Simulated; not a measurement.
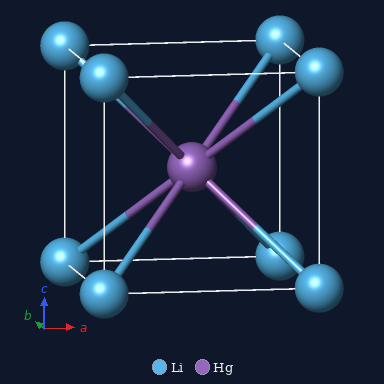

System: LiHg, space group Pm-3m (No. 221). The picture shows the cell.

The given structure:
```xyz
2
Lattice="3.2512 0.0000 0.0000 0.0000 3.2512 0.0000 0.0000 0.0000 3.2512" Properties=species:S:1:pos:R:3 pbc="T T T"
Li    0.0000    0.0000    0.0000
Hg    1.6256    1.6256    1.6256
```

Computed with an electronic-structure code: plane-wave density functional theory, PAW datasets, Methfessel-Paxton smearing 0.2 eV: Eliashberg function alpha2F from a displaced supercell, averaged over each step of the axis. Level: PBEsol, no spin polarisation.

- PAW set: soft_2
- wave cutoff: 420 eV
- k mesh: 10×10×10
- supercell: (2, 2, 2)
- fine mesh: 20×20×20

Describe the result: the Eliashberg function α²F against phonon energy.

The strongest peak lies near 39.4 meV, with others near 6.8 meV; the spectrum ends near 40.6 meV.

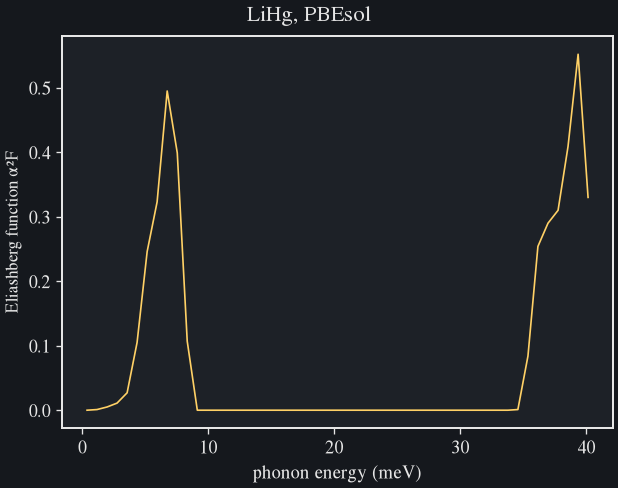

Limits of the calculation: no spin-orbit coupling, which matters for these elements; not converged in the fine mesh; small supercell, couplings not converged in it.

The PBEsol phonon run behind this took 30 s of wall time on 8 threads of Intel Xeon at 2.7 GHz, with a peak memory of 2 GiB. The command was `dft run input.yaml --threads 8 --pin off --max-ram 15360MiB --backend cpu --events-out ev --progress --plain --runs-dir out`. The host was shared with other jobs. The program was a development build.
